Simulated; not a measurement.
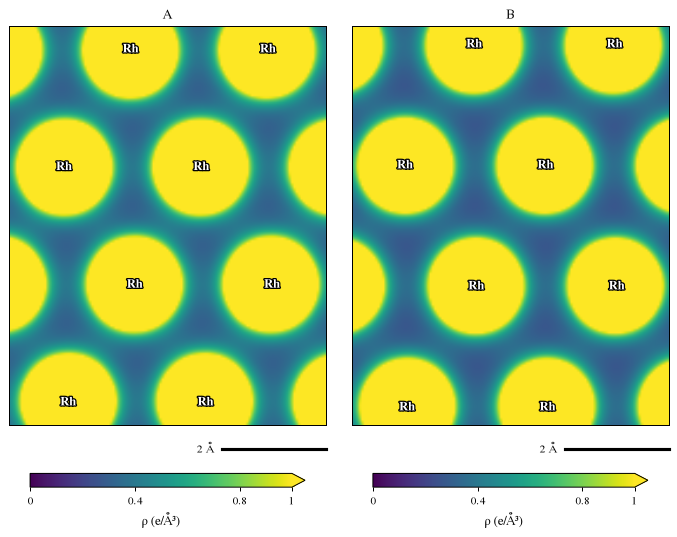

Rh. The valence charge density (pseudo) of two cells that differ in size and shape, on the (111) plane of each (indices in the axes of the calculation cell), at one length scale and on one colour scale: B has 14.0 Å³ an atom and A 12.9.

Space group I4/mmm; computed without spin polarisation.

These are results of DFT PBEsol, scalar-relativistic, plane waves, PAW, not measurements.

The larger cell:

```cif
data_structure
_symmetry_space_group_name_H-M 'P 1'
_symmetry_Int_Tables_number 1
_cell_length_a 2.7094
_cell_length_b 2.7094
_cell_length_c 2.6892
_cell_angle_alpha 60.247
_cell_angle_beta 60.247
_cell_angle_gamma 59.506
_cell_volume 13.96
loop_
_atom_site_label
_atom_site_type_symbol
_atom_site_fract_x
_atom_site_fract_y
_atom_site_fract_z
_atom_site_occupancy
Rh1 Rh 0.00000 0.00000 0.00000 1
```

The smaller cell: a = 2.649 Å, b = 2.649 Å, c = 2.609 Å, α = 60.51°, β = 60.51°, γ = 58.99°.

What changes from the larger cell to the smaller?

From the larger cell to the smaller, the shortest Rh–Rh contact goes from 2.69 to 2.61 Å, and the density at its midpoint from 0.37 to 0.43 e/Å³; the pressure goes from −9 to 14 GPa.

Of two timed runs behind this (PBEsol single point), the shorter needed 19 s of wall time and the longer 26 s, on one thread of Intel Xeon at 2.5 GHz (Skylake/Cascade Lake). Launch command: `dft run input.yaml --threads 1 --pin off --max-ram 2560MiB --backend cpu --events-out ev --progress --plain --runs-dir out`. The hosts were shared, and the program was a development build.
